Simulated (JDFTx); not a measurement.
## Energy of CdO along an even scaling of the cell

System: CdO (2 atoms in the cell).
Method: Kohn-Sham DFT of a periodic cell, PBEsol, PseudoDojo-SR-PBEsol-0.4.1-standard, no spin polarisation (JDFTx 1.7.0 (patched build)).

The 7 runs differ only in the geometry, by an even scaling of the cell at fixed fractional positions. The structure derives from an entry of the Crystallography Open Database.

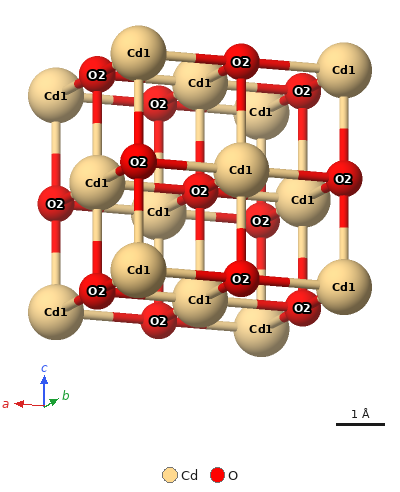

Figure 1. The structure of run 4 (ball-and-stick view of the cell 4 times as large as that of the calculation, set on its symmetry axes, seen at an oblique angle; atoms are numbered from 1 in the order of the input). An atom can appear more than once, as a periodic image.

## Input of run 4
```
lattice \
    0.0000000000     4.4399115298     4.4399115298 \
    4.4399115298     0.0000000000     4.4399115298 \
    4.4399115298     4.4399115298     0.0000000000
coords-type Lattice
ion Cd     0.0000000000     0.0000000000     0.0000000000 1
ion O      0.5000000000     0.5000000000     0.5000000000 1

ion-species pseudo/Cd.upf
ion-species pseudo/O.upf
elec-cutoff 51 408
elec-ex-corr gga-PBEsol
kpoint-folding 10 10 10
elec-smearing Fermi 0.0018374661
elec-n-bands 19
electronic-SCF nIterations 100 energyDiffThreshold 1e-09
electronic-minimize nIterations 30 energyDiffThreshold 1e-7
forces-output-coords Cartesian

dump-name run.$VAR
dump End Ecomponents EigStats BandEigs Kpoints Forces Stress
```

Command:
```bash
jdftx -c 1 -i CdO.in -o CdO.out
```

Lattice vectors (Å) and fractional positions of run 4:
```
   0.000000    2.349500    2.349500
   2.349500    0.000000    2.349500
   2.349500    2.349500    0.000000
Cd  0.000000  0.000000  0.000000
O   0.500000  0.500000  0.500000
```

Run 5 differs from it as follows:
```diff
-    0.0000000000     4.4399115298     4.4399115298 \
-    4.4399115298     0.0000000000     4.4399115298 \
-    4.4399115298     4.4399115298     0.0000000000
+    0.0000000000     4.4693157743     4.4693157743 \
+    4.4693157743     0.0000000000     4.4693157743 \
+    4.4693157743     4.4693157743     0.0000000000
```

## Results, with one run withheld

| run | volume per atom (Å³) | free energy per atom, from the lowest run given (meV) | pressure (GPa) |
| --- | --- | --- | --- |
| 1 | 12.191 | 19.79 | 9.37 |
| 2 | 12.451 | 7.61 | 5.59 |
| 3 | 12.710 | 1.23 | 2.21 |
| 4 | 12.970 | 0.00 | −0.79 |
| 5 | 13.229 | ? | ? |
| 6 | 13.488 | 10.81 | −5.85 |
| 7 | 13.748 | 21.90 | −7.96 |

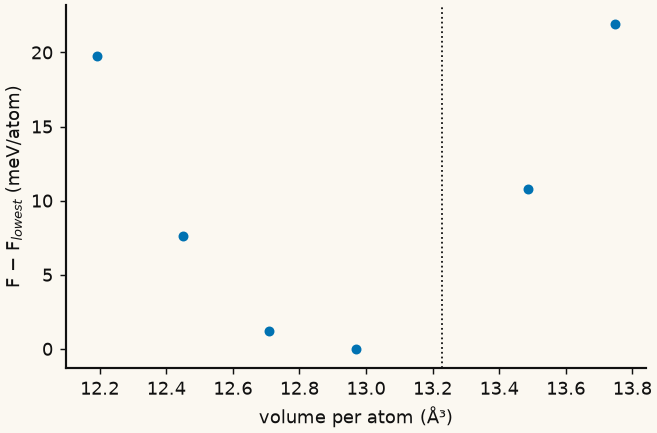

Figure 2. Free energy per atom of the runs given; the dotted line marks run 5.

Estimate the energy of run 5 from the others.

A cubic polynomial in V^(−2/3) (the Birch–Murnaghan form), fitted to the 6 runs given, misses them by at most 0.01 meV per atom. With x = V^(−2/3) − 0.18174 Å⁻², it reads F = −0.13802 − 14.874 x + 3.9737e+05 x² + 8.5492e+05 x³ (meV per atom). At run 5 it gives 3.37 meV per atom, and the run itself gives 3.36. The slope of the fit gives a pressure −dF/dV of −3.39 GPa there, and the run prints −3.47 GPa. The two needn't agree exactly: the fit is approximate, and the printed stress is taken on a finite basis. The fit has its minimum at 12.905 Å³ per atom, where V d²F/dV² gives 145 GPa: the bulk modulus at this level, since symmetry fixes the shape and the positions.

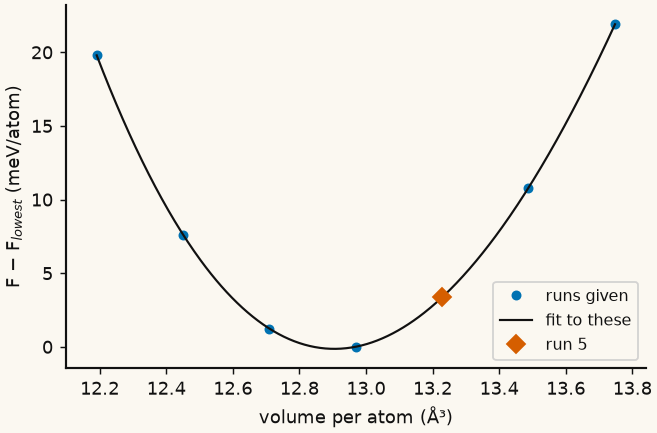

Figure 3. The fit and the withheld run.

## Some lines of the output (run 5)
```
[...]
unit cell volume = 178.547
     Etot =     -183.9371958815570451
        F =     -183.9372159642001634
	HOMO-LUMO gap: +0.018951
	Optical gap  : +0.062072 at state 1 ( [ +0.000000 +0.000000 +0.100000 ] spin 0 )
```

Cost: 7 timed runs behind this (PBEsol equation of state; inputs of 2 atoms) needed 60 to 96 s of wall time each (median 94 s), on one thread of Intel Xeon 6975P-C (Granite Rapids). The hosts were shared with other jobs, which can slow a run.
